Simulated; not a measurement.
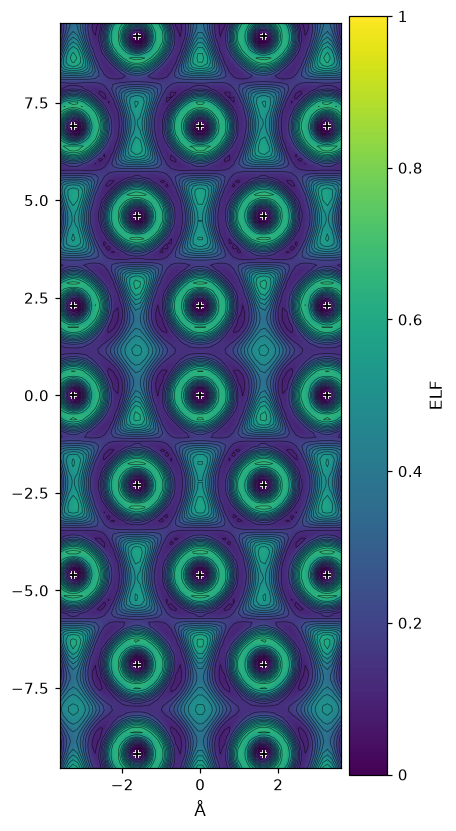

The ELF on a plane through atoms (crosses mark nuclei in the plane).

Level of theory: DFT r2SCAN, scalar-relativistic, plane waves, PAW.

Candidates:
A. Co$_{3}$W, a = 3.57 Å, b = 3.57 Å, c = 3.57 Å, α = 90.00°, β = 90.00°, γ = 90.00°. Space group Pm-3m; a structure from a database of computed crystals, not necessarily the ambient phase; spin-polarised.
B. Ti, a = 3.25 Å, b = 4.60 Å, c = 18.39 Å, α = 90.00°, β = 90.00°, γ = 90.00°. Space group Fmmm; not relaxed (largest force 1.3 eV/Å); computed without spin polarisation.

**Which candidate gave the map?**

Candidate B: Ti on the (010) plane of the conventional cell, which holds Ti. Ti–Ti (2.30 Å): the ELF is about 0.15 at the midpoint (no localised pair shows between them).

Run times: of two timed runs behind this (r2SCAN single point; inputs of 4 atoms), the shorter took 2.5 min of wall time and the longer 3.6 min, on 1 to 2 threads of Intel Xeon at 2.5 GHz (Skylake/Cascade Lake). The hosts were shared, and the program was a development build.
